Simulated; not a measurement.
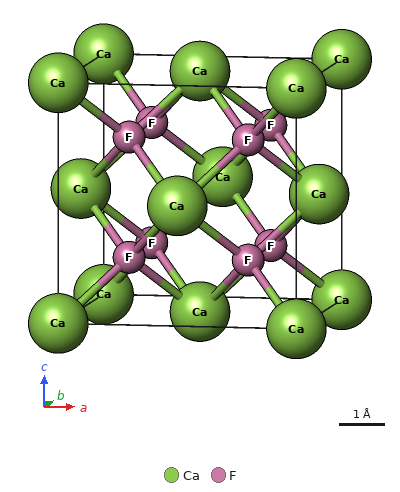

Figure 1. The structure (ball-and-stick view of the cell 4 times as large as that of the calculation, set on its symmetry axes, seen slightly off an axis).

## CaF2: single-point calculation

System: CaF2 (Fm-3m, 3 atoms in the cell).
Method: DFT, PBEsol, PAW with the program's default frozen-core files, scalar-relativistic; levels at fixed fractional wave vectors of a strained or displaced cell, no spin polarisation.

The structure derives from an entry of the Crystallography Open Database. It belongs to a series of runs on one base structure; here: unstrained, PAW files.

## The input
```yaml
crystal:
  lattice:
    - [0.0, 2.71036722479, 2.71036722479]
    - [2.71036722479, 0.0, 2.71036722479]
    - [2.71036722479, 2.71036722479, 0.0]
  atoms:
    - { symbol: Ca, position: [0.0, 0.0, 0.0] }
    - { symbol: F, position: [0.25, 0.25, 0.25] }
    - { symbol: F, position: [0.75, 0.75, 0.75] }
kpoints:
  mp_grid: { grid: [8, 8, 8] }
scf:
  occupations: { method: fixed }
  convergence: { dr2_threshold: 1.0e-10 }
hamiltonian:
  xc: pbesol
  pseudopotentials: { kind: paw }
output:
  forces: true
  stress: true
  eigenstates:
    kpoints:
      - [0.0, 0.0, 0.0]
      - [0.0, -0.5, -0.5]
      - [-0.5, 0.0, -0.5]
      - [-0.5, -0.5, 0.0]
      - [-0.5, 0.0, 0.0]
      - [0.0, -0.5, 0.0]
      - [0.0, 0.0, -0.5]
      - [-0.5, -0.5, -0.5]
  eigenvalues: true
```

Machine: 2 threads of Arm Neoverse V1, 24 GiB of memory available, shared host.

Launch command:
```bash
dft run input.yaml --threads 2 --pin off --max-ram 6144MiB --backend cpu --events-out ev --progress --plain --runs-dir out
```

## What the program printed
```
Engine: dft, aarch64-unknown-linux-gnu
Pseudopotentials: kind: paw
Pseudopotential: Ca, paw, valence charge 10, recommended cutoff 420 eV (normal), Ca.paw
Pseudopotential: F, paw, valence charge 7, recommended cutoff 420 eV (normal), F.paw
Functional definition: PBEsol
  exchange = pbesol_x
  correlation = pbesol_c
Crystal: 3 atoms, lattice volume = 39.821 Å³
Basis set: ecut = 420 eV, 749 PW (Γ), exchange–correlation on 54×54×54 points (8 copies of the dense FFT grid, shifted against one another)
Bands: 16, of which v1, the nominal top of the filled ones, is band 12 counted from 1 (11 counted from 0)
Symmetry: 48 space group operations
Space group: Fm-3m (ITA 225), of the structure as read, at distance tolerance 3.4e-5 Å
k-points: 29 of 512
Non-local potential: Ca, projectors of the file, l = 0: 3, l = 1: 2, l = 2: 2
Non-local potential: F, projectors of the file, l = 0: 2, l = 1: 2, l = 2: 1
PAW form: soft (Blöchl's): semilocal exchange-correlation on the pseudo side does not see the compensation charge
PAW frozen core: Ca, regenerated for the run's functional, and the local potential with it (the file was generated under x = pbe(κ = 0.804, μ = 0.2195149727645171), c = pbe(β = 0.06672455060314922))
PAW frozen core: F, regenerated for the run's functional, and the local potential with it (the file was generated under x = pbe(κ = 0.804, μ = 0.2195149727645171), c = pbe(β = 0.06672455060314922))
PAW one-centre angular grid: Ca, 110 points (default); XC on 64 Gauss nodes
PAW one-centre angular grid: F, 110 points (default); XC on 64 Gauss nodes
Initial density: superposition of atomic densities (neutral atoms: chi_scale 0, normalization atom), corrected by the library's trained network
Initial wavefunctions: pseudopotential atomic-orbital guess
Functional: x = pbesol(κ = 0.804, μ = 0.12345679012345678), c = pbesol(β = 0.046)
SCF iter   1: F=—  HF=-3400.902382 eV  |F-HF|=—  |Δ(HF+E_count)|=         —  Δρ=1.37e-2  dr2=4.67e-2  ethr=1.77e-3  ⟨swp⟩=4.4  Hψ=2335  notcnv=0  defer=27
preconditioner: auto → none  [insulator: Δε(μ)=7.083 eV  Ē_g=18.332 eV  n_scr=14 (ndim 8)  ℏωp=27.6 eV  f_vac=0.112  ε∞_Penn≈3.3]
SCF iter   2: F=—  HF=-3400.889780 eV  |F-HF|=—  |Δ(HF+E_count)|=   1.26e-2  Δρ=5.93e-3  dr2=7.63e-3  ethr=1.94e-4  ⟨swp⟩=2.0  Hψ=1060  notcnv=0  defer=54
SCF iter   3: F=—  HF=-3400.887449 eV  |F-HF|=—  |Δ(HF+E_count)|=   2.33e-3  Δρ=7.82e-4  dr2=1.67e-4  ethr=3.18e-5  ⟨swp⟩=2.0  Hψ=734  notcnv=0  defer=54
SCF iter   4: F=—  HF=-3400.887474 eV  |F-HF|=—  |Δ(HF+E_count)|=   2.52e-5  Δρ=2.62e-4  dr2=7.80e-6  ethr=6.97e-7  ⟨swp⟩=2.8  Hψ=863  notcnv=0  defer=54
SCF iter   5: F=—  HF=-3400.887353 eV  |F-HF|=—  |Δ(HF+E_count)|=   1.22e-4  Δρ=4.28e-5  dr2=5.38e-7  ethr=3.25e-8  ⟨swp⟩=2.9  Hψ=808  notcnv=0  defer=3
SCF iter   6: F=—  HF=-3400.887354 eV  |F-HF|=—  |Δ(HF+E_count)|=   8.93e-7  Δρ=5.73e-6  dr2=7.71e-9  ethr=2.24e-9  ⟨swp⟩=2.0  Hψ=638  notcnv=0  defer=1
SCF iter   7: F=-3400.887354 eV  HF=-3400.887354 eV  |F-HF|=5.41e-11  |Δ(HF+E_count)|=   9.10e-9  Δρ=3.63e-7  dr2=2.64e-11  ethr=1.00e-12  ⟨swp⟩=4.9  Hψ=2713  notcnv=0
SCF 1 converged in 7 iterations: F = -3400.887354 eV  dr2 = 2.64e-11
  greatest PAW one-centre occupation: 0.996 electrons in one spin orbital (limit 2), on the Ca atom at site 0 (counted from 0), in its partial waves of l = 0
```

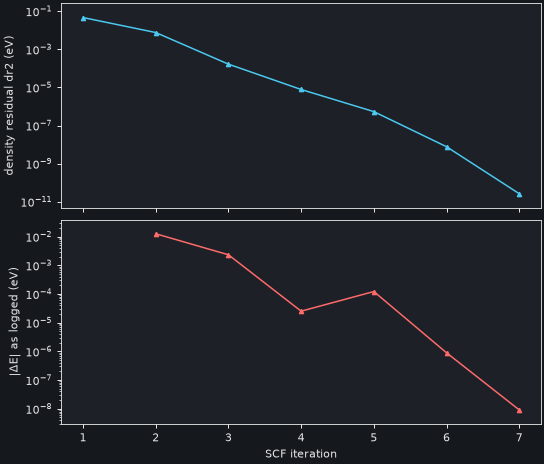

Figure 2. Convergence of the self-consistent field: density residual dr2 and size of the energy change against the SCF iteration. The residual falls at every step.

```
NSCF: frozen V_eff on 8 k-points
SCF converged after 7 iterations
Free energy (F): -3400.887354 eV
Harris-Foulkes:  -3400.887354 eV  (|F-HF|=5.41e-11)
Internal energy: -3400.887354 eV  (E = F + TS)
E sigma→0 (E₀):  -3400.887354 eV
Fermi energy:    3.432342 eV
--- Per-component energies (eV) ---
  E_band       = -182.188224
  E_kinetic    = 692.655001
  E_local      = -1766.887060  (includes V_loc(G=0)·N_el)
  E_nonlocal   = 211.945778
  E_hartree    = 626.084603
  E_xc         = -294.796755
  E_vxc        = -375.420012  (∫ρ·V_xc dr)
  E_paw        = -1224.272037  (= ΣΔE_a)
  E_vpaw       = -196.655269  (= ΣTr[D̂ρ^β])
  E_aug_tail   = 0.004047  (compensation charges beyond the density's cutoff)
  E_ewald      = -1645.824610
  E_core_change = 0.203680  (= ΣΔE_core)
  E_smearing   = -0.000000  (= −TS)
  E_closure    = -0.000000  (closes the sum)
  Σ components = -3400.887354   (vs F -3400.887354, Δ=0.00e0)
--- Forces (eV/Å), atoms counted from 1 ---
  atom   1  Ca    -0.00000000     0.00000000     0.00000000
  atom   2  F      0.00000000     0.00000000     0.00000000
  atom   3  F      0.00000000    -0.00000000    -0.00000000
  max |Σ_I F_I| component: 1.85e-17 eV/Å
--- Stress (GPa, compression-positive) ---
       -0.010136      -0.000000       0.000000
       -0.000000      -0.010136      -0.000000
        0.000000       0.000000      -0.010136
  P = ⅓ Tr σ = -0.0101 GPa (-0.101 kbar)
--- Band table (eV; the first three rows and the last of 29) ---
  k-point 0: bands = ["-32.2755", "-16.4400", "-15.6181", "-13.3018", "-13.3018", "-13.3018", "1.2224", "1.2224", "1.2224", "3.1715", "3.1715", "3.1715", "10.6792", "12.6480", "12.6480", "14.8407"]
  k-point 1: bands = ["-32.2698", "-16.4832", "-15.6610", "-13.3089", "-13.3089", "-13.2289", "1.2954", "1.2954", "1.3576", "2.9813", "3.0964", "3.0964", "11.0870", "12.6840", "12.6840", "14.6822"]
  k-point 2: bands = ["-32.2559", "-16.5569", "-15.7990", "-13.3258", "-13.3258", "-13.0447", "1.4890", "1.4890", "1.6807", "2.5846", "2.9066", "2.9066", "12.0033", "12.7692", "12.7692", "14.4256"]
  k-point 28: bands = ["-32.2231", "-16.4298", "-16.4298", "-13.4243", "-12.9437", "-12.9437", "1.0842", "1.2200", "2.3538", "2.3538", "3.1391", "3.3380", "11.8613", "13.2725", "13.4703", "13.4703"]
```

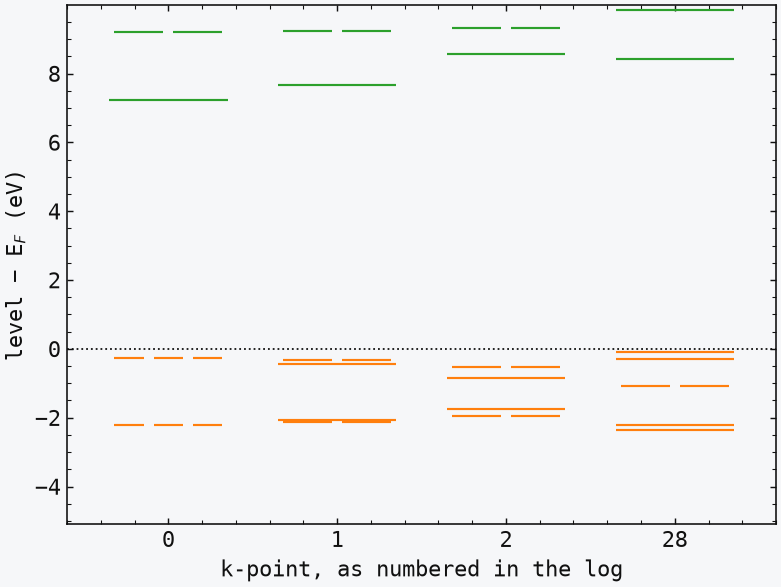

Figure 3. Kohn–Sham levels near the Fermi level (dotted) at the few k-points that the log prints; levels within 0.02 eV of each other stand side by side. Among these points the highest filled and lowest empty levels are 7.34 eV apart; the gap on the full mesh, 7.25 eV, has an edge at a point that isn't printed.

## Summary

```tsv
quantity	value
outcome	converged
space group (tolerance 0.01 Å)	Fm-3m (225)
electrons treated	24
free energy	−3400.8874 eV
Fermi energy	3.432 eV
gap on the k-point mesh	7.25 eV
pressure	−0.01 GPa
largest force (length of the vector)	under 0.001 eV/Å
wall time	1.1 s (CPU time 2 s)
peak memory	0.27 GiB
```
